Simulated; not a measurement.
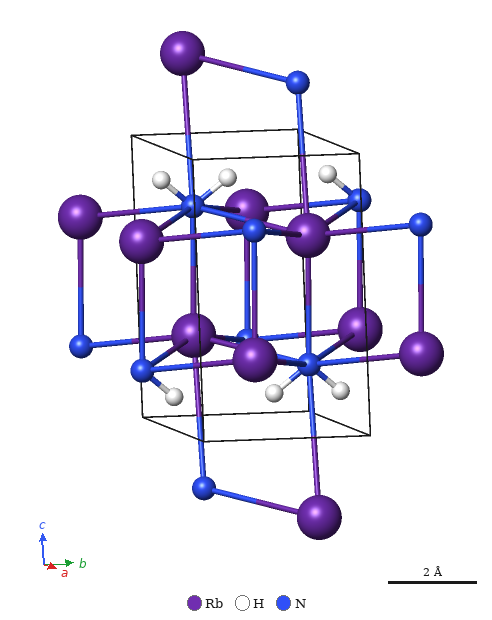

A ball-and-stick rendering, viewed slightly off an axis. The lines enclose the conventional unit cell; boundary atoms appear with their images. Atoms of adjacent cells appear where they bond to atoms in the box.

RbH2N, space group P2_1/m (No. 11), a = 4.823 Å, b = 3.955 Å, c = 6.419 Å, α = 90.00°, β = 97.87°, γ = 90.00°. Its origin is a structure listed in the Materials Project. Earlier steps of the study, as a rule a relaxation of our own, may have changed the cell and positions, so they can lie some per cent off the listed ones. An electronic-structure calculation with the program was run on it.

This one geometry was computed with an electronic-structure code (DFT, plane waves, PAW) at five levels of theory: HSE06, r2SCAN, PBE, PBE with spin-orbit coupling and PBE0. It was relaxed beforehand with r2SCAN.

Question: How does the band gap change with the level of theory?

Answer: PBE: a gap of 2.06 eV, indirect; PBE with spin-orbit coupling: a gap of 2.06 eV, indirect; r2SCAN: a gap of 2.53 eV, indirect; HSE06: a gap of 3.36 eV, indirect; PBE0: a gap of 4.09 eV, indirect.

Question: Collect the results in a table.

Answer:
| level | cutoff (eV) | k-mesh of the run's cell | gap (eV) | pressure (GPa) |
| --- | --- | --- | --- | --- |
| HSE06 | 420 | 4×4×2 | 3.36 | 0.3 |
| r2SCAN | 500 | 6×6×4 | 2.53 | 0.0 |
| PBE | 420 | 6×6×4 | 2.06 | 1.5 |
| PBE with spin-orbit coupling | 420 | 6×6×4 | 2.06 | 1.5 |
| PBE0 | 420 | 4×4×2 | 4.09 | 0.3 |

Gaps are taken on the k-mesh, the band path or extra points of each run.

Time and hardware: 5 timed runs behind this (inputs of 8 atoms) needed 4.6 to 39 s of wall time each (median 23 s), on 4 threads of Arm Neoverse V1. Among them: PBE band structure, 4.6 s; r2SCAN single point, 7.8 s; PBE0 single point, 38 s; HSE06 single point, 39 s. Launch command: `dft run input.yaml --threads 4 --pin off --max-ram 5529MiB --backend cpu --events-out ev --progress --plain --runs-dir out`. This isn't a like-for-like benchmark. The hosts were shared, and the program was a development build.
